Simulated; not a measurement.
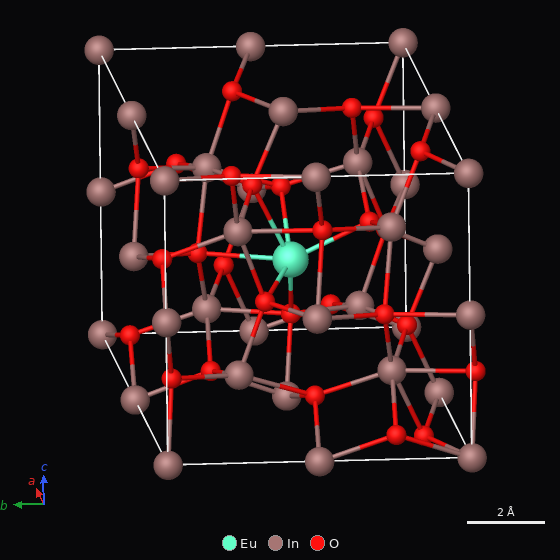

View from a general direction, drawn as a ball-and-stick model. One supercell is framed, with atoms on its boundary repeated. The host is In₂O₃, in a cell of 40 sites, and the cell carries a charge of -1.

**How does this supercell depart from the perfect host?**

Europium on an indium site (a substitutional impurity). It is bonded to six O at about 2.3 to 2.5 Å.

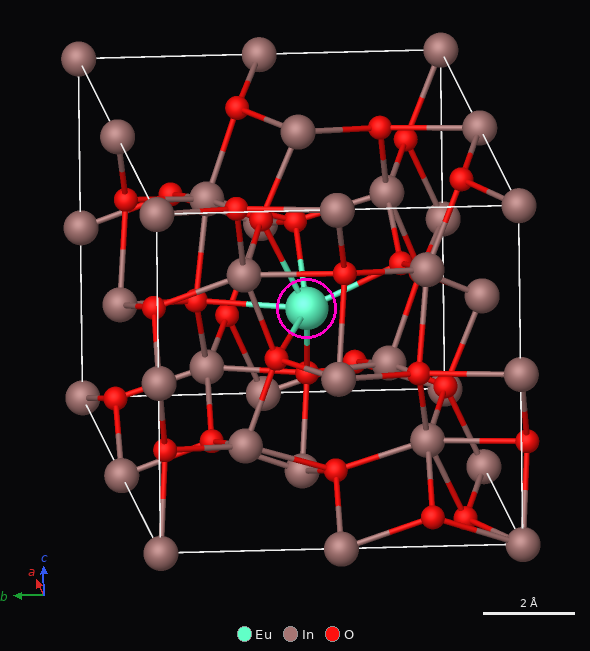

The same cell with a ring at the defect's site.

The atoms were relaxed in the host's cell with DFT PBE+U, scalar-relativistic, plane waves, PAW.

The PBE+U relaxation behind this (40 atoms in its input) needed 3.3 min of wall time on 8 threads of Arm Neoverse V1, with a peak memory of 2.6 GiB. The machine was shared with other jobs. The program was a development build.
